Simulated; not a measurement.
Cell and atoms:

```
W S
1.0
     3.00432    0.00000    0.00000
    -1.50216    2.72441    0.00000
     0.00000    0.00000   23.56746
W S
2 4
Direct
  0.33333 0.66667 0.63458
  0.66667 0.33333 0.36542
  0.33333 0.66667 0.29895
  0.66667 0.33333 0.56805
  0.33333 0.66667 0.43195
  0.66667 0.33333 0.70105
```

### Work out the structure from the coordinates.

Its composition is WS2. Counting shared atoms by their share gives 2 W, 4 S, or 6 atoms. The coordination shell of W holds six S in a trigonal prismatic arrangement at 2.35 to 2.40 Å. The coordination shell of S holds three W in a trigonal pyramidal arrangement at 2.35 to 2.40 Å. Some metal-metal contacts may not be counted. The contacts within bonding distance build WS2 layers parallel to (001).

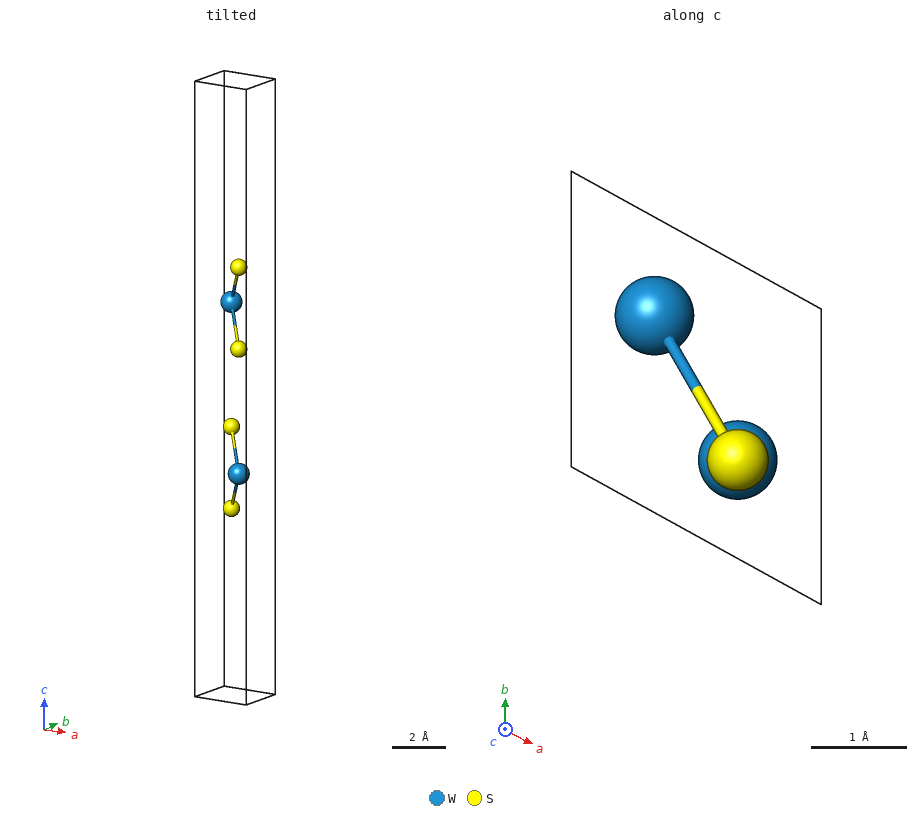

The figure gives a ball-and-stick picture of the atoms, viewed slightly off an axis and along the c axis. The frame is the simulation cell; atoms at its boundary are shown with their periodic copies.

It goes back to a structure listed in the Materials Project. The cell was then strained or its atoms displaced on purpose. It went into a calculation with the program.

At this level of theory the cell isn't at rest (compressed, at 5 GPa), so its distances can differ from those at equilibrium, the more so the softer the solid.

Run time: the PBEsol single point behind this (6 atoms in its input) needed 21 s of wall time on one thread of Intel Xeon Platinum 8488C (Sapphire Rapids), with a peak memory of 0.72 GiB. Launch command: `dft run input.yaml --threads 1 --pin off --max-ram 2560MiB --backend cpu --events-out ev --progress --plain --runs-dir out`. The host was shared, so the time is rough. The program was a development build.
